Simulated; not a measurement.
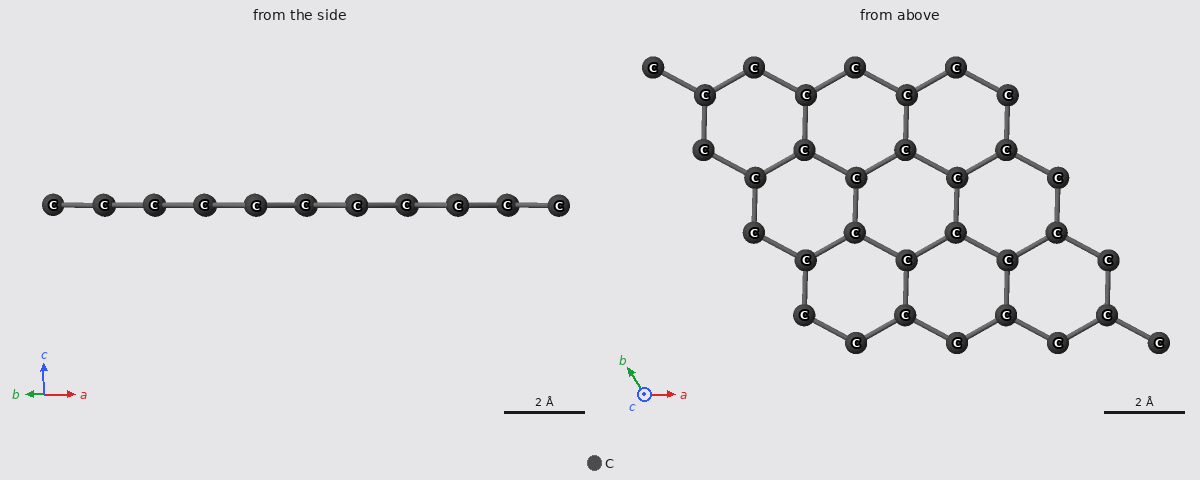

A ball-and-stick picture of a periodic sheet, seen from the side and from above. The surface normal points up in side views; the vacuum is left out. 4×4 cells are drawn in the plane, with atoms at the edges repeated.

The cell holds 2 C.

### Read the thickness off the scale bar.

About 0.0 Å from the lowest to the highest atom.

### How are the atoms coordinated and connected?

C bonds to three C in a distorted trigonal planar arrangement at about 1.4 to 1.5 Å. The contacts within bonding distance build C layers parallel to the surface.

Starting structure: a structure listed in the Materials Project. The cell was then strained or its atoms displaced on purpose. It went into a calculation with the program.

At this level of theory the run's own cell isn't at rest (forces up to 2.0 eV/Å), so its distances can differ from those at equilibrium, the more so the softer the solid.

The r2SCAN single point behind this (2 atoms in its input) took 11 s on one thread of AMD EPYC 9R45 (Zen 5), with a peak memory of 0.71 GiB. The host was shared with other jobs. The program was a development build.
